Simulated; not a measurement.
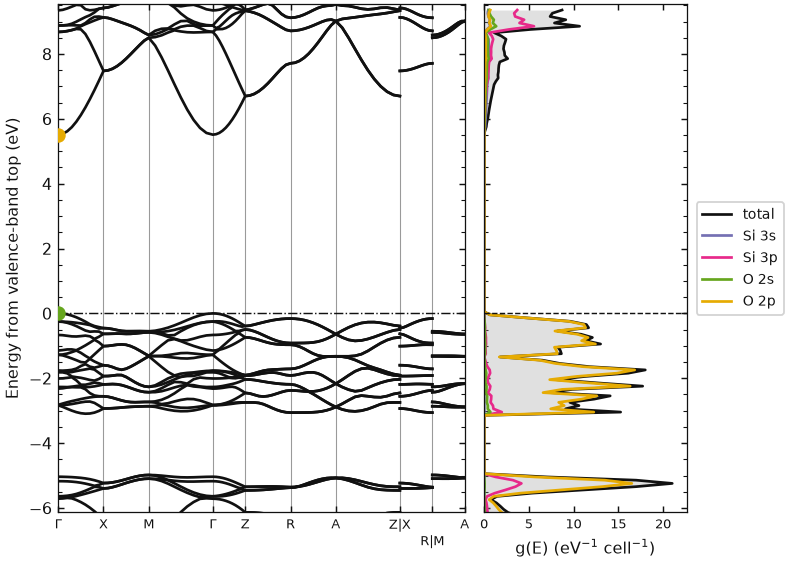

Band structure and density of states of SiO₂, space group P4_12_12, 12 atoms in the cell. Method: DFT PBE, scalar-relativistic, plane waves, PAW, no spin polarisation, 6×6×4 k mesh, 420 eV cutoff, Gaussian smearing of 0.02 eV. Energies are counted from the top of the valence band. The partial curves are projected on Löwdin-orthogonalised atomic shells.

The material is gapped. The gap along this path is 5.51 eV and direct: both edges lie at Γ. The top valence level at Γ is a single band, not degenerate (spin aside). The top valence band spans 0.6 eV and the lowest conduction band 3.5 eV. The direct gaps are 7.87 eV at R, 9.66 eV at A and 5.51 eV at Γ.

A run of the PBE single point behind this (12 atoms in its input) took 39 s of wall time on 4 threads of Intel Xeon at 2.7 GHz, with a peak memory of 1 GiB. The host was shared, so the time is rough. The program was a development build.
